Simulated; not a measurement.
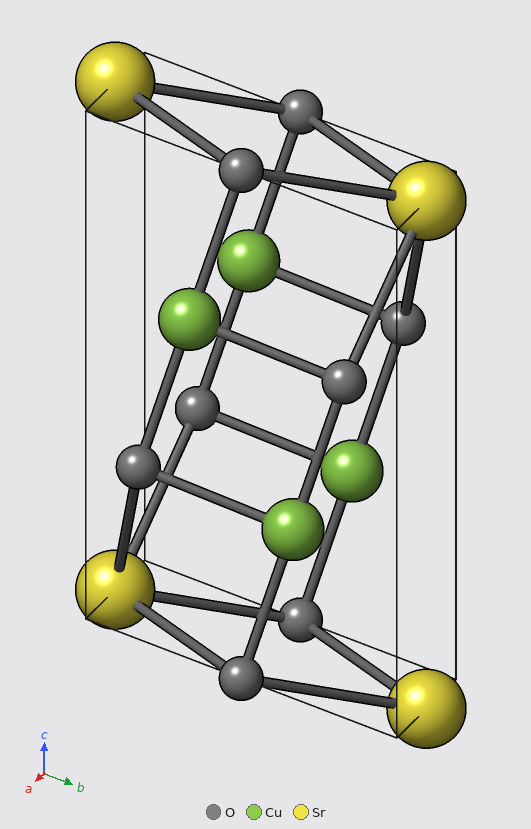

We look at a ball-and-stick model of the crystal slightly off an axis. The parallelepiped is the cell (the run's own, in a reduced setting).

```
CELL_PARAMETERS angstrom
0.00000 0.00000 -3.50111
-3.93808 0.00000 0.00000
1.96904 5.75423 0.00000
ATOMIC_POSITIONS crystal
O 0.00000 0.50000 0.00000
Cu 0.00000 0.33400 0.66801
Cu 0.00000 0.66600 0.33199
O 0.00000 0.16929 0.33859
O 0.00000 0.83071 0.66141
Sr 0.50000 0.00000 0.00000
```

Level of theory and settings: DFT, PAW plane waves, r2SCAN+U, wavefunction cutoff 500 eV, k-points about 0.36 Å⁻¹ apart, Fermi-Dirac smearing of 0.1 eV, U_eff = 1.19 eV on Cu d, collinear spins.

What does the calculation find for the magnetism?

In the lowest state found: ferromagnetic (within this cell). Site moments: 2 Cu +0.4 μB. The net spin moment of the whole cell is 1.2 μB, including what lies between the atoms and on sites without an arrow.

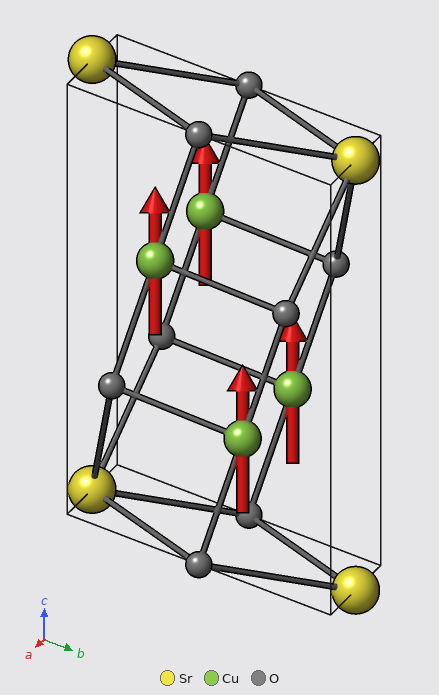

Arrows are the site magnetic moments above 0.25 μB (those induced on non-metal atoms are left out); longer means larger, and red and blue are up and down (without spin-orbit coupling the axis itself is arbitrary).

The initial geometry was a structure as deposited in the Crystallography Open Database, scaled to 102.1 % of the listed volume. A relaxation with the program, DFT, PAW plane waves, r2SCAN+U gave the geometry drawn.

The run behind this (6 atoms in its input) took 2.8 min of wall time on 2 threads (processor not recorded). Launch command: `dft run input.yaml --threads 2 --pin off --max-ram 4096MiB --backend cpu --events-out ev --progress --plain --runs-dir out`. The program was a development build.
